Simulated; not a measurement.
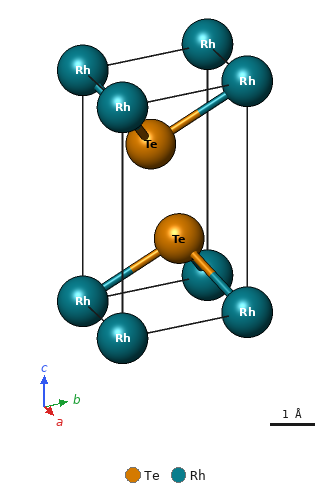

*The starting structure (ball-and-stick view of the cell of the calculation, seen slightly off an axis). An atom can appear more than once, as a periodic image.*

Near neighbours in the periodic cell (some may lie outside the picture): Te has 3 Rh at 2.64 Å; Rh has 6 Te at 2.64 Å.

**Molecular dynamics of RhTe2 (part 1 of 2)**

System: RhTe2 (P-3m1, 3 atoms in the cell).
Method: DFT, PBE, PAW with the program's default frozen-core files, scalar-relativistic, no spin polarisation.

The structure derives from an entry of the Crystallography Open Database. It belongs to a series of runs on one base structure; here: 15 steps of 2.0 fs from 800 K.

## Input file
```yaml
crystal:
  lattice:
    - [3.92, 0.0, 0.0]
    - [-1.96, 3.3948195828, 0.0]
    - [0.0, 0.0, 5.41]
  atoms:
    - { symbol: Te, position: [0.3333333333, 0.6666666667, 0.25] }
    - { symbol: Te, position: [0.6666666667, 0.3333333333, 0.75] }
    - { symbol: Rh, position: [0.0, 0.0, 0.0] }
kpoints:
  mp_grid: { grid: [6, 6, 4] }
scf:
  occupations: { method: fermi_dirac, width: 0.08 }
hamiltonian:
  xc: pbe
  pseudopotentials: { kind: paw }
output:
  forces: true
  stress: true
md:
  timestep: 2.0
  n_steps: 15
  ensemble: nvt_langevin
  temperature: 800
  initial_velocities: maxwell_boltzmann
  seed: 783754
```

Command:
```bash
dft run input.yaml --threads 2 --pin off --max-ram 6144MiB --backend cpu --events-out ev --progress --plain --runs-dir out
```

## The program's output
```
Warning: md: disabling space-group detection — thermal motion breaks the input geometry's symmetry, so no spatial operation reduces the k-mesh or symmetrises the density; time reversal is kept, so that k and −k are solved as one point where they differ and the mesh holds both, and exact exchange and, on two spinor components, a DFT+U term hold to it where the run has them: on two components no moment then forms, and a state that bears one, which a typed moment (crystal.atoms[].spin; refused beside efield: under a hybrid functional) reaches, can lie lower, under hf by electronvolts; crystal.symmetry.detect: false (a key that needs symmetry detection or time reversal refuses this as the deck is read) with time_reversal: false beside it drops time reversal too
Warning: output.stress: scf.convergence.dr2_threshold = 3e-9 eV (the default of an md: trajectory) is looser than the 3e-10 eV advised for a printed stress (1e-10 eV for each atom of the cell: 3). What an SCF threshold leaves in a stress goes as its square root, and in the free energy as the threshold itself, and one threshold admits the most on a small cell: of the crystals measured, under no hybrid functional and no lock of the moments, on runs that ended without the residual-converged pass, on stresses that held no estimate of that error, the worst erred by over 100 MPa in a component at 1e-7 eV an atom and by under 5 at 1e-10. Set scf.convergence.dr2_threshold to 3e-10 eV or tighter. The threshold is an SCF's pass mark: one that does not reach it within its budget of iterations ends unconverged, or closes short of it on a stop that the run arms, and scf.convergence.dr2_threshold's page says what that costs each kind of run
Engine: dft, x86_64-unknown-linux-gnu
Pseudopotentials: kind: paw
Pseudopotential: Te, paw, valence charge 16, recommended cutoff 420 eV (normal), Te.paw
Pseudopotential: Rh, paw, valence charge 17, recommended cutoff 420 eV (normal), Rh.paw
Functional definition: PBE
  parameter kappa = 0.804
  parameter beta = 0.06672455060314922
  exchange = pbe_x(kappa = kappa, mu = beta*pi^2/3)
  correlation = pbe_c(beta = beta)
Crystal: 3 atoms, lattice volume = 71.995 Å³
Basis set: ecut = 420 eV, 1399 PW (Γ), exchange–correlation on 54×54×80 points (8 copies of the dense FFT grid, shifted against one another)
Bands: 30, of which v1, the nominal top of the filled ones, is band 25 counted from 1 (24 counted from 0)
Symmetry: 1 space group operations
k-points: 76 of 144 (time reversal used)
Non-local potential: Te, projectors of the file, l = 0: 2, l = 1: 2, l = 2: 2, l = 3: 2
Non-local potential: Rh, projectors of the file, l = 0: 3, l = 1: 2, l = 2: 2, l = 3: 1
PAW form: soft (Blöchl's): semilocal exchange-correlation on the pseudo side does not see the compensation charge
PAW one-centre angular grid: Te, 590 points (default); XC on 64 Gauss nodes
PAW one-centre angular grid: Rh, 590 points (default); XC on 64 Gauss nodes
Initial density: superposition of atomic densities (neutral atoms: chi_scale 0, normalization atom), corrected by the library's trained network
Initial wavefunctions: pseudopotential atomic-orbital guess
Functional: x = pbe(κ = 0.804, μ = 0.2195149727645171), c = pbe(β = 0.06672455060314922)
SCF iter   1: F=—  HF=-20363.933152 eV  |F-HF|=—  |Δ(HF+E_count)|=         —  Δρ=4.71e-3  dr2=2.44e-2  ethr=1.77e-3  ⟨swp⟩=6.4  Hψ=9877  notcnv=0
preconditioner: auto → LDOS  [metal: Δε(μ)=0.072 eV  Ē_g=8.784 eV  σ=0.080 eV  W_gap=0.22  n_scr=22 (ndim 8)  ℏωp=20.1 eV  f_vac=0.014  D(μ)=2.03/eV (n_scr^D=20)  β→1.0]
SCF iter   2: F=—  HF=-20363.932278 eV  |F-HF|=—  |Δ(HF+E_count)|=   8.74e-4  Δρ=3.20e-3  dr2=6.32e-3  ethr=4.97e-5  ⟨swp⟩=2.0  Hψ=3898  notcnv=0  defer=4
SCF iter   3: F=—  HF=-20363.931255 eV  |F-HF|=—  |Δ(HF+E_count)|=   1.02e-3  Δρ=5.96e-4  dr2=3.03e-4  ethr=1.29e-5  ⟨swp⟩=2.0  Hψ=4049  notcnv=0  defer=6
SCF iter   4: F=—  HF=-20363.931243 eV  |F-HF|=—  |Δ(HF+E_count)|=   1.17e-5  Δρ=1.33e-4  dr2=1.69e-5  ethr=6.17e-7  ⟨swp⟩=2.1  Hψ=2917  notcnv=0  defer=6
SCF iter   5: F=—  HF=-20363.931242 eV  |F-HF|=—  |Δ(HF+E_count)|=   1.13e-6  Δρ=4.45e-5  dr2=1.53e-6  ethr=3.45e-8  ⟨swp⟩=2.0  Hψ=3828  notcnv=0  defer=6
SCF iter   6: F=—  HF=-20363.931246 eV  |F-HF|=—  |Δ(HF+E_count)|=   4.16e-6  Δρ=7.57e-6  dr2=2.90e-8  ethr=3.12e-9  ⟨swp⟩=2.0  Hψ=3833  notcnv=0  defer=6
SCF iter   7: F=-20363.931246 eV  HF=-20363.931246 eV  |F-HF|=1.67e-10  |Δ(HF+E_count)|=   3.94e-8  Δρ=1.69e-6  dr2=1.91e-9  ethr=6.12e-12  ⟨swp⟩=5.3  Hψ=8967  notcnv=0
SCF 1 converged in 7 iterations: F = -20363.931246 eV  dr2 = 1.91e-9
  greatest PAW one-centre occupation: 1.000 electrons in one spin orbital (limit 2), on the Rh atom at site 2 (counted from 0), in its partial waves of l = 0
md step     0: t =     0.00 fs  T =   533.3 K  F+E_penalty+E_count = -20363.93124638 eV  E_kin = 0.206816 eV  P_inst = 3.9977 GPa  (7 SCF iters)
Initial density: handed on by an earlier stage of this run
Initial wavefunctions: those handed on with the density
iter 1 solved again at ethr=9.15e-7 eV; its pass at ethr=3.10e-3 eV (dr2=4.48e-4 eV) is discarded
SCF iter   1: F=—  HF=-20363.930455 eV  |F-HF|=—  |Δ(HF+E_count)|=         —  Δρ=1.98e-3  dr2=3.93e-4  ethr=9.15e-7  ⟨swp⟩=3.0  Hψ=13361  notcnv=0
preconditioner: auto → LDOS  [metal: Δε(μ)=0.060 eV  Ē_g=8.768 eV  σ=0.080 eV  W_gap=0.19  n_scr=22 (ndim 8)  ℏωp=20.1 eV  f_vac=0.012  D(μ)=2.06/eV (n_scr^D=20)  β→1.0]
SCF iter   2: F=—  HF=-20363.930475 eV  |F-HF|=—  |Δ(HF+E_count)|=   2.00e-5  Δρ=2.87e-4  dr2=2.40e-5  ethr=8.02e-7  ⟨swp⟩=2.0  Hψ=4029  notcnv=0
SCF iter   3: F=—  HF=-20363.930474 eV  |F-HF|=—  |Δ(HF+E_count)|=   5.29e-7  Δρ=1.01e-4  dr2=5.15e-6  ethr=4.89e-8  ⟨swp⟩=2.0  Hψ=4081  notcnv=0
SCF iter   4: F=—  HF=-20363.930472 eV  |F-HF|=—  |Δ(HF+E_count)|=   2.58e-6  Δρ=1.20e-5  dr2=4.88e-8  ethr=1.05e-8  ⟨swp⟩=2.0  Hψ=3849  notcnv=0
SCF iter   5: F=—  HF=-20363.930472 eV  |F-HF|=—  |Δ(HF+E_count)|=   1.81e-7  Δρ=2.60e-6  dr2=4.26e-9  ethr=6.12e-12  ⟨swp⟩=5.6  Hψ=9084  notcnv=0
SCF iter   6: F=-20363.930472 eV  HF=-20363.930472 eV  |F-HF|=8.73e-11  |Δ(HF+E_count)|=  8.66e-10  Δρ=1.02e-6  dr2=6.10e-10  ethr=6.12e-12  ⟨swp⟩=5.0  Hψ=7682  notcnv=0
SCF 2 converged in 6 iterations: F = -20363.930472 eV  dr2 = 6.10e-10
md step     1: t =     2.00 fs  T =   428.3 K  F+E_penalty+E_count = -20363.93047204 eV  E_kin = 0.166076 eV  P_inst = 3.9347 GPa  (6 SCF iters)
[... from here on the SCF iterations and repeated set-up lines of each step are left out, up to the last step ...]
SCF 3 converged in 6 iterations: F = -20363.927995 eV  dr2 = 5.84e-10
md step     2: t =     4.00 fs  T =   456.1 K  F+E_penalty+E_count = -20363.92799493 eV  E_kin = 0.176858 eV  P_inst = 3.9616 GPa  (6 SCF iters)
SCF 4 converged in 6 iterations: F = -20363.923634 eV  dr2 = 5.55e-10
md step     3: t =     6.00 fs  T =   361.6 K  F+E_penalty+E_count = -20363.92363372 eV  E_kin = 0.140230 eV  P_inst = 3.9530 GPa  (6 SCF iters)
SCF 5 converged in 6 iterations: F = -20363.917692 eV  dr2 = 5.51e-10
md step     4: t =     8.00 fs  T =   395.2 K  F+E_penalty+E_count = -20363.91769176 eV  E_kin = 0.153263 eV  P_inst = 4.0398 GPa  (6 SCF iters)
SCF 6 converged in 4 iterations: F = -20363.910660 eV  dr2 = 2.22e-9
md step     5: t =    10.00 fs  T =   328.3 K  F+E_penalty+E_count = -20363.91065979 eV  E_kin = 0.127313 eV  P_inst = 4.0736 GPa  (4 SCF iters)
SCF 7 converged in 4 iterations: F = -20363.903326 eV  dr2 = 8.92e-10
md step     6: t =    12.00 fs  T =   267.1 K  F+E_penalty+E_count = -20363.90332591 eV  E_kin = 0.103590 eV  P_inst = 4.1201 GPa  (4 SCF iters)
SCF 8 converged in 4 iterations: F = -20363.895940 eV  dr2 = 1.73e-9
md step     7: t =    14.00 fs  T =   251.2 K  F+E_penalty+E_count = -20363.89594029 eV  E_kin = 0.097421 eV  P_inst = 4.1750 GPa  (4 SCF iters)
SCF 9 converged in 4 iterations: F = -20363.888498 eV  dr2 = 2.80e-9
md step     8: t =    16.00 fs  T =   239.4 K  F+E_penalty+E_count = -20363.88849847 eV  E_kin = 0.092821 eV  P_inst = 4.2234 GPa  (4 SCF iters)
SCF 10 converged in 4 iterations: F = -20363.880436 eV  dr2 = 1.46e-9
md step     9: t =    18.00 fs  T =   209.5 K  F+E_penalty+E_count = -20363.88043584 eV  E_kin = 0.081259 eV  P_inst = 4.2664 GPa  (4 SCF iters)
SCF 11 converged in 5 iterations: F = -20363.871719 eV  dr2 = 2.74e-9
md step    10: t =    20.00 fs  T =   215.3 K  F+E_penalty+E_count = -20363.87171903 eV  E_kin = 0.083479 eV  P_inst = 4.3240 GPa  (5 SCF iters)
SCF 12 converged in 4 iterations: F = -20363.862478 eV  dr2 = 2.69e-9
md step    11: t =    22.00 fs  T =   271.5 K  F+E_penalty+E_count = -20363.86247827 eV  E_kin = 0.105301 eV  P_inst = 4.4020 GPa  (4 SCF iters)
SCF 13 converged in 4 iterations: F = -20363.853701 eV  dr2 = 1.13e-9
md step    12: t =    24.00 fs  T =   238.6 K  F+E_penalty+E_count = -20363.85370108 eV  E_kin = 0.092535 eV  P_inst = 4.4035 GPa  (4 SCF iters)
SCF 14 converged in 4 iterations: F = -20363.847935 eV  dr2 = 1.04e-9
md step    13: t =    26.00 fs  T =   185.3 K  F+E_penalty+E_count = -20363.84793491 eV  E_kin = 0.071856 eV  P_inst = 4.3375 GPa  (4 SCF iters)
SCF 15 converged in 4 iterations: F = -20363.844019 eV  dr2 = 1.49e-9
md step    14: t =    28.00 fs  T =   265.2 K  F+E_penalty+E_count = -20363.84401942 eV  E_kin = 0.102848 eV  P_inst = 4.3057 GPa  (4 SCF iters)
iter 1 solved again at ethr=1.42e-7 eV; its pass at ethr=3.10e-3 eV (dr2=6.96e-5 eV) is discarded
SCF iter   1: F=—  HF=-20363.839185 eV  |F-HF|=—  |Δ(HF+E_count)|=         —  Δρ=6.51e-4  dr2=6.25e-5  ethr=1.42e-7  ⟨swp⟩=2.2  Hψ=13053  notcnv=0
preconditioner: auto → LDOS  [metal: Δε(μ)=0.037 eV  Ē_g=8.751 eV  σ=0.080 eV  W_gap=0.11  n_scr=22 (ndim 8)  ℏωp=20.1 eV  f_vac=0.012  D(μ)=2.07/eV (n_scr^D=20)  β→1.0]
SCF iter   2: F=—  HF=-20363.839191 eV  |F-HF|=—  |Δ(HF+E_count)|=   5.52e-6  Δρ=1.29e-4  dr2=7.10e-6  ethr=1.28e-7  ⟨swp⟩=2.0  Hψ=3995  notcnv=0
SCF iter   3: F=—  HF=-20363.839190 eV  |F-HF|=—  |Δ(HF+E_count)|=   1.21e-6  Δρ=5.04e-5  dr2=1.65e-6  ethr=1.45e-8  ⟨swp⟩=2.0  Hψ=4063  notcnv=0
SCF iter   4: F=—  HF=-20363.839191 eV  |F-HF|=—  |Δ(HF+E_count)|=   1.26e-6  Δρ=1.03e-5  dr2=4.64e-8  ethr=3.37e-9  ⟨swp⟩=2.0  Hψ=3849  notcnv=0
SCF iter   5: F=-20363.839191 eV  HF=-20363.839191 eV  |F-HF|=9.31e-10  |Δ(HF+E_count)|=   7.01e-9  Δρ=2.00e-6  dr2=2.62e-9  ethr=6.12e-12  ⟨swp⟩=3.7  Hψ=10513  notcnv=0
SCF 16 converged in 5 iterations: F = -20363.839191 eV  dr2 = 2.62e-9
md step    15: t =    30.00 fs  T =   311.8 K  F+E_penalty+E_count = -20363.83919094 eV  E_kin = 0.120895 eV  P_inst = 4.2451 GPa  (5 SCF iters)
```

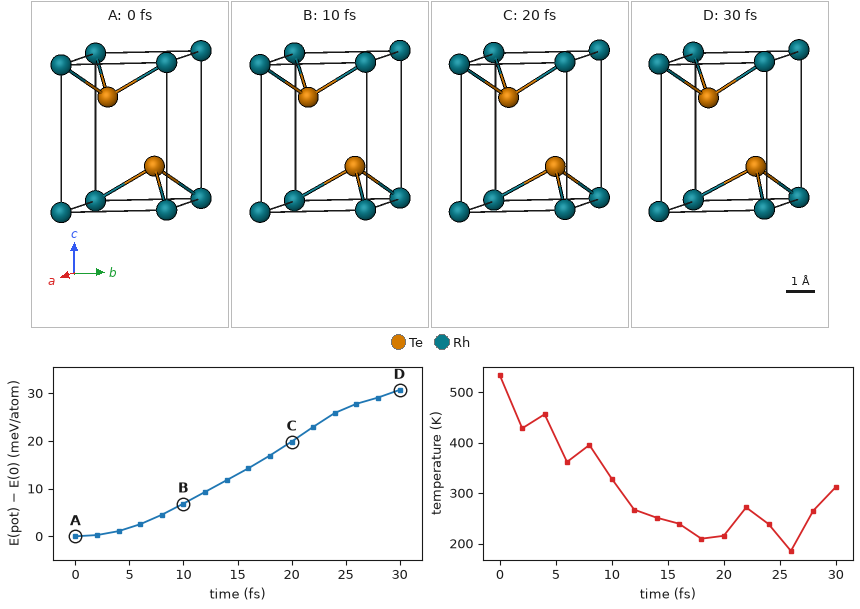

*Frames of the molecular dynamics (ball-and-stick, simulation cell, seen slightly off an axis) above the curves, on which the letters mark them.*

The trajectory kept here has 16 frames over 30 fs. The temperature starts at 533 K, ranges from 185 to 533 K and averages 242 K over the second half. The potential energy ends 30.7 meV/atom above its first value. With the common drift removed, the root-mean-square displacement is 0.07 Å.

```
SCF converged after 5 iterations
Free energy (F): -20363.839191 eV
Harris-Foulkes:  -20363.839191 eV  (|F-HF|=9.31e-10)
Internal energy: -20363.797920 eV  (E = F + TS)
E sigma→0 (E₀):  -20363.818555 eV
Entropy (-TS):   -0.041271 eV (-13.757 meV/atom)
Fermi energy:    12.822412 eV
--- Per-component energies (eV) ---
  E_band       = -640.059853
  E_kinetic    = 939.213288
  E_local      = -4686.430576  (includes V_loc(G=0)·N_el)
  E_nonlocal   = -264.171475
  E_hartree    = 2447.077508
  E_xc         = -471.801258
  E_vxc        = -488.729361  (∫ρ·V_xc dr)
  E_paw        = -12913.605429  (= ΣΔE_a)
  E_vpaw       = -1034.097568  (= ΣTr[D̂ρ^β])
  E_aug_tail   = 0.000504  (compensation charges beyond the density's cutoff)
  E_ewald      = -5414.080482
  E_smearing   = -0.041271  (= −TS)
  E_closure    = 0.000000  (closes the sum)
  Σ components = -20363.839191   (vs F -20363.839191, Δ=0.00e0)
--- Forces (eV/Å), atoms counted from 1 ---
  atom   1  Te     0.57260904    -0.65861952     0.60732577
  atom   2  Te     0.04363002    -0.52285101    -0.06881793
  atom   3  Rh    -0.61624027     1.18148179    -0.53851053
  max |Σ_I F_I| component: 1.13e-5 eV/Å
--- Stress (GPa, compression-positive) ---
        4.817187      -1.054416       1.514954
       -1.054416       3.993671      -0.259358
        1.514954      -0.259358       3.386384
  P = ⅓ Tr σ = 4.0657 GPa (40.657 kbar)
--- MD trajectory: 15 steps, t = 0.0 → 30.0 fs ---
  final state: T = 311.8 K   F+E_penalty+E_count = -20363.83919094 eV   E_kin = 0.120895 eV
```

Timing: the run behind this (3 atoms in its input) took 43 s on 2 threads of Intel Xeon 6975P-C (Granite Rapids), with a peak memory of 0.54 GiB. The host was shared with other jobs. The program was a development build.
